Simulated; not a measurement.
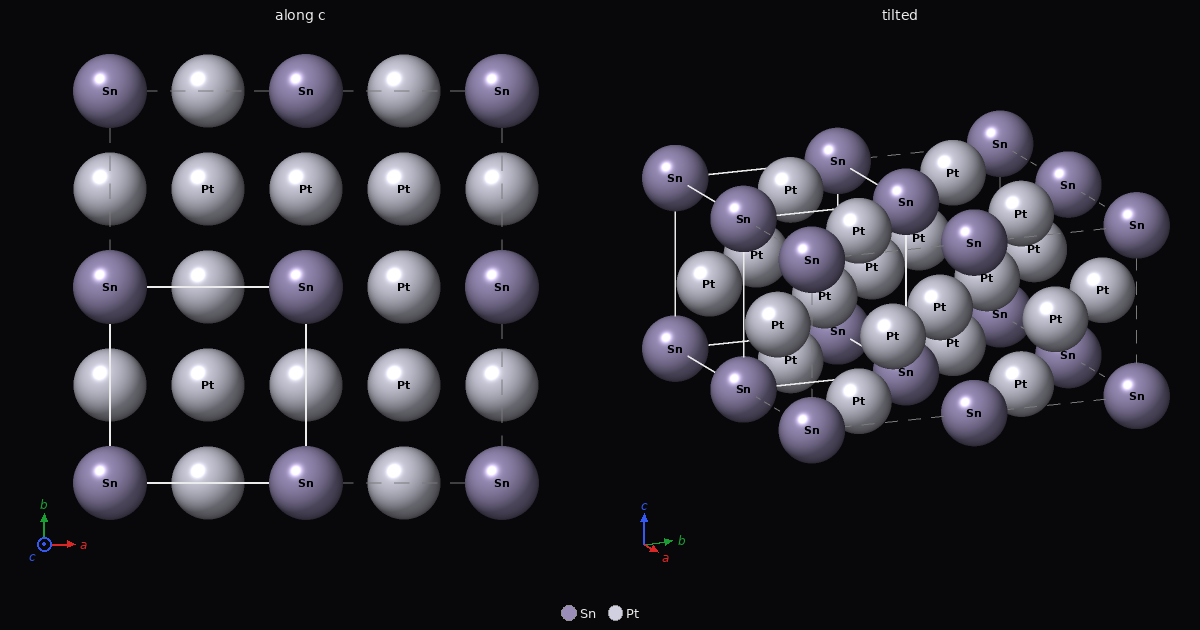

This spheres-only model is shown along the c axis and slightly off an axis. The picture spans 2×2×1 cells, one conventional unit cell being drawn with solid lines.

SnPt3, space group Pm-3m (No. 221), a = 4.06 Å, b = 4.06 Å, c = 4.06 Å, α = 90.00°, β = 90.00°, γ = 90.00°.

Calculation details: unnamed code, DFT PBE, scalar-relativistic, plane waves, PAW; wavefunction cutoff 420 eV, k-points about 0.19 Å⁻¹ apart, Gaussian smearing of 0.1 eV, no spin polarisation.

**Metal or not?**

No gap: in this calculation bands cross the Fermi level.

**How far is the cell from zero pressure?**

The computed pressure is 0.0 GPa, close to zero.

Origin of the cell: a structure based on an entry of the Crystallography Open Database. Earlier steps of the study may have refined or changed the cell and positions. The program was used for an electronic-structure calculation on it.

The PBE single point behind this (8 atoms in its input) took 13 s on 2 threads of Arm Neoverse V1, with a peak memory of 0.62 GiB. The host was shared with other jobs. The program was a development build.
